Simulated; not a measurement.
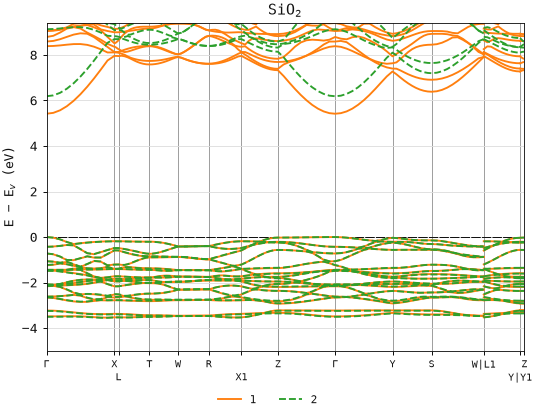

Band structures of SiO₂, space group Imma (No. 74), 12 atoms in the primitive cell (a = 7.03 Å, b = 7.03 Å, c = 7.03 Å, α = 136.18°, β = 94.40°, γ = 101.64°), by two methods on the same cell. Each is counted from its own valence-band top.

Q: Which curve is which? The methods: r2SCAN, LDA.

A: 1 is LDA; 2 is r2SCAN. LDA gives a gap of 5.42 eV along the path and r2SCAN gives a gap of 6.19 eV along the path.

Settings. LDA: built-in PAW, no spin polarisation, no spin-orbit coupling, 6×6×6 k mesh, 420 eV cutoff, Fermi-Dirac smearing of 0.05 eV. r2SCAN: built-in PAW, no spin polarisation, no spin-orbit coupling, 6×6×6 k mesh, 500 eV cutoff, Fermi-Dirac smearing of 0.05 eV.

In reduced coordinates of the cell that was run, X is (0.325, −0.325, −0.325), L is (0.292, −0.359, −0.292), T is (0, −0.5, 0), W is (−0.25, −0.25, −0.25), R is (0, 0, −0.5), X1 is (−0.325, 0.325, −0.675), Z is (−0.5, 0.5, −0.5), Y is (−0.466, −0.466, 0.466), S is (−0.5, 0, 0), L1 is (−0.292, −0.641, 0.292) and Y1 is (−0.534, 0.466, −0.466). Bands are joined in order of energy. The PAW data sets were made with another functional. LDA, GGA and most meta-GGA functionals understate gaps. The usual form of SiO2 is α-quartz.

Wall times with 12 atoms in the input: LDA band structure, 41 s on 4 threads of Intel Xeon at 2.7 GHz; r2SCAN band structure, 44 s on 4 threads of Arm Neoverse V1. The times give a sense of scale, and aren't a controlled comparison. The hosts were shared, and the program was a development build.
